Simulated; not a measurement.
## Electronic structure of Co in real space

Input

```
crystal:
  lattice:
    - [2.4705617809, 0.0, 0.0]
    - [-1.2352808905, 2.1395692639, 0.0]
    - [0.0, 0.0, 8.0882338]
  atoms:
    - { symbol: Co, position: [0.666292, 0.326734, 0.742874], spin: 2.0 }
    - { symbol: Co, position: [-0.01058, 0.002001, 0.496243], spin: 2.0 }
    - { symbol: Co, position: [0.347506, 0.695356, 0.254161], spin: 2.0 }
    - { symbol: Co, position: [0.016481, -0.001814, -0.006647], spin: 2.0 }
hamiltonian:
  xc: pbesol
  pseudopotentials: { kind: paw }
magnetization:
  spin_polarized: true
kpoints:
  mp_grid: { grid: [12, 12, 4] }
scf:
  occupations: { method: fermi_dirac, width: 0.05 }
output:
  forces: true
  stress: true
  eigenvalues: true
  write_density: true
  write_potential: true
  elf: true
  volumetric_format: npy
```

Command:

```sh
dft run input.yaml --threads 2 --pin off --max-ram 5632MiB --backend cpu --events-out ev --progress --plain --runs-dir out
```

Below, planes, directions and counts refer to the conventional cell (a = 2.47 Å, b = 2.47 Å, c = 8.09 Å, α = 90.00°, β = 90.00°, γ = 120.00°).

Space group P1; a structure from a database of computed crystals, not necessarily the ambient phase; changed on purpose from its base cell (atoms moved at random by about 0.05 A); not relaxed (largest force 0.7 eV/Å); computed pressure about −5 GPa in this cell; spin-polarised.

All numbers below come from Kohn-Sham DFT of a periodic cell, PBEsol, built-in PAW.

The density is the valence pseudo-density of a PAW calculation; it isn't the true density close to the nuclei.

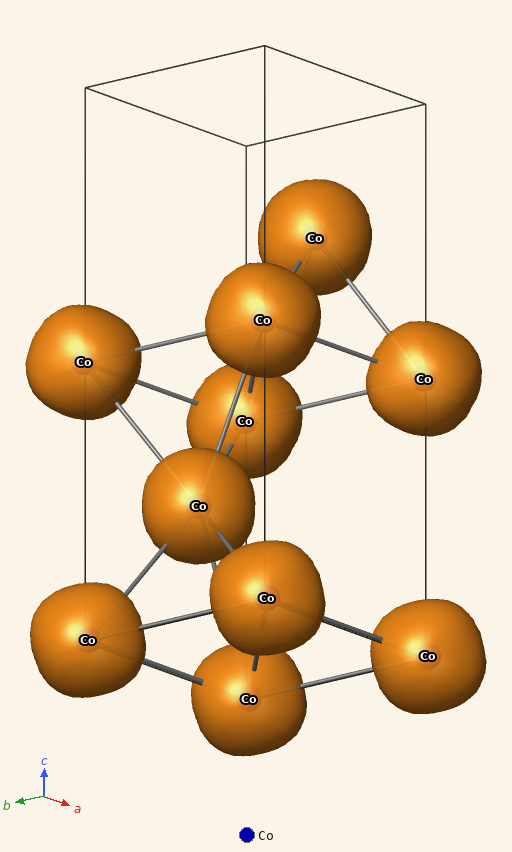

Figure 1. Isosurface of the magnetisation density (up minus down) at +0.2 e/Å³ (orange), seen at an oblique angle. Sticks mark near contacts.

**Describe the spin distribution.**

The largest spin moments sit on Co: +1.7 μB (×4) in one cell of 4 atoms: parallel main moments (a ferromagnetic arrangement) in this solution. The cell of the calculation (4 atoms) carries 6.6 μB of net spin moment.

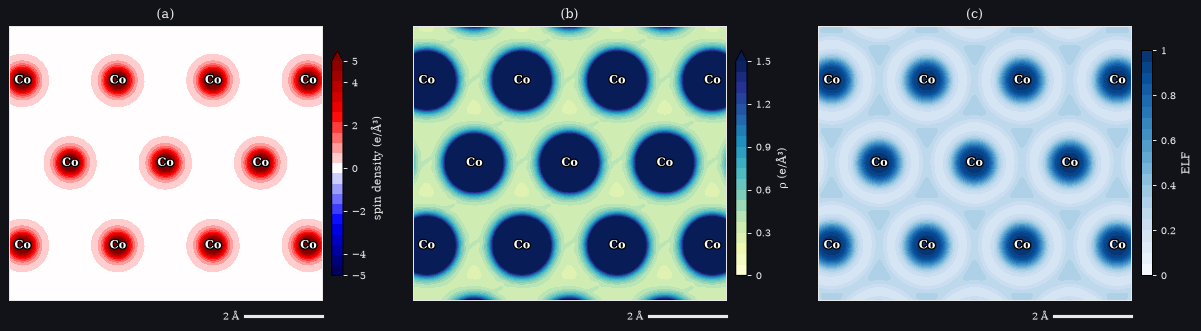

Figure 2. (a) magnetisation density (up minus down); (b) valence charge density (pseudo); (c) ELF on the (001) plane of the conventional cell.

**Describe what can be read from this map.**

The plane passes through Co nuclei. Co–Co (2.47 Å): ρ is about 0.37 e/Å³ halfway; the ELF is about 0.25 at the midpoint: no localised pair shows between them. Between the atoms the lowest density in this plane is 0.28 e/Å³. The features right at Co lie inside the PAW spheres, where the map follows smoothed inner orbitals and isn't to be read closely.

**Does the calculation give a band gap?**

It is gapless in this calculation (a metal or semimetal).
